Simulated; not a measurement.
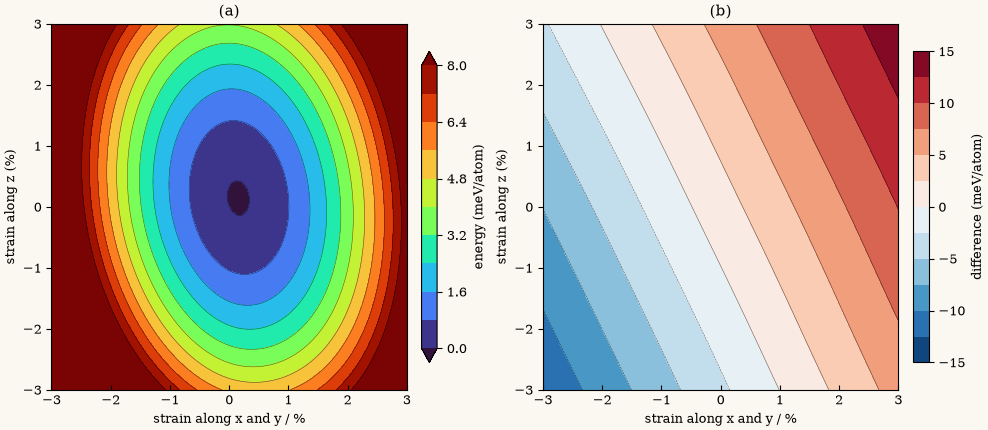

Li2O (Fm-3m, No. 225; 3 atoms in the cell). 
- The cell is strained homogeneously, by one strain along x and y and another along z, with fractional coordinates fixed (x, y and z along the cube axes).
- First axis: strain along x and y. Second axis: strain along z.
- Grid: 5 × 5 points.
- Points are written as (first, second).
- All energies are given in meV/atom relative to each map's own lowest point.
- The reference cell is the one listed in the database, not relaxed at this level.
- Method: DFT PBE, scalar-relativistic, plane waves, PAW. Settings: cutoff 420 eV, k-mesh 8×8×8, gaussian smearing 0.05 eV, no spin polarisation.

Panel (a): DFT PBE, scalar-relativistic, plane waves, PAW. Panel (b): the map at DFT r2SCAN, scalar-relativistic, plane waves, PAW less the map of (a), each from its own lowest point.

Q: How does the change of method alter the landscape?

A: The difference runs from −12.0 meV/atom at (−3.0 %, −3.0 %) to 14.2 meV/atom at (3.0 %, 3.0 %). The interpolated minimum moves from 0.15 to −1.00 % in strain along x and y and 0.14 to −1.00 % in strain along z.
